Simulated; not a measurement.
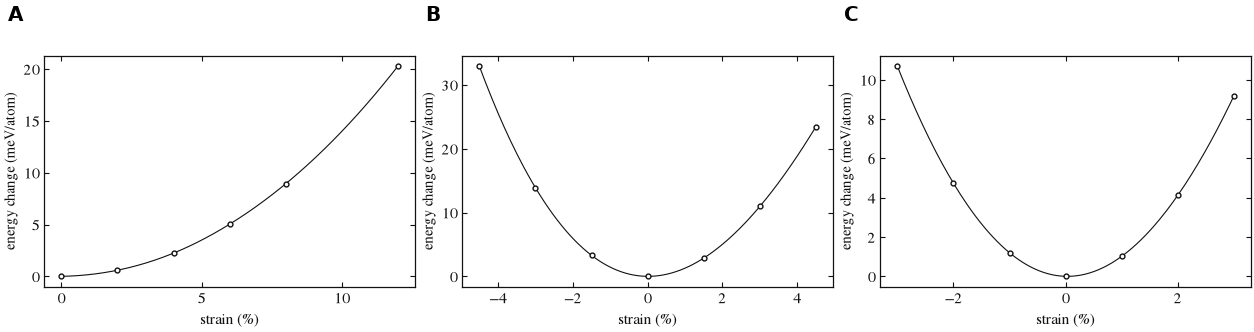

Each panel shows the energy change against strain for one of these solids: BaZrO₃, Pm-3m (No. 221), 15.1 Å³/atom, strain kind clamped c; CsCaF₃, Pm-3m (No. 221), 19.2 Å³/atom, strain kind shear ca; TiAl₃, I4/mmm (No. 139), 15.9 Å³/atom, strain kind clamped c.

Computed with an electronic-structure code: energy, stress and cell of a relaxed crystal along a series of strains, atoms and what the cell freedom names relaxed within the symmetry; stress is positive in compression; plane waves with PAW datasets, Γ-centred k mesh; energies extrapolated to zero smearing. Level: PBE, no spin polarisation.

> Which panel belongs to which solid?

A is CsCaF₃ (energy change from 0.00 meV/atom to 20.28 meV/atom); B is BaZrO₃ (energy change from 0.00 meV/atom to 32.95 meV/atom); C is TiAl₃ (energy change from 0.00 meV/atom to 10.70 meV/atom).

Time and hardware: 20 timed runs behind this (PBE single point; inputs of 5 to 8 atoms) needed 2.1 to 17 s of wall time each (median 6.9 s), on one thread of various Arm Neoverse and Intel Xeon processors. The hosts were shared, and the program was a development build.
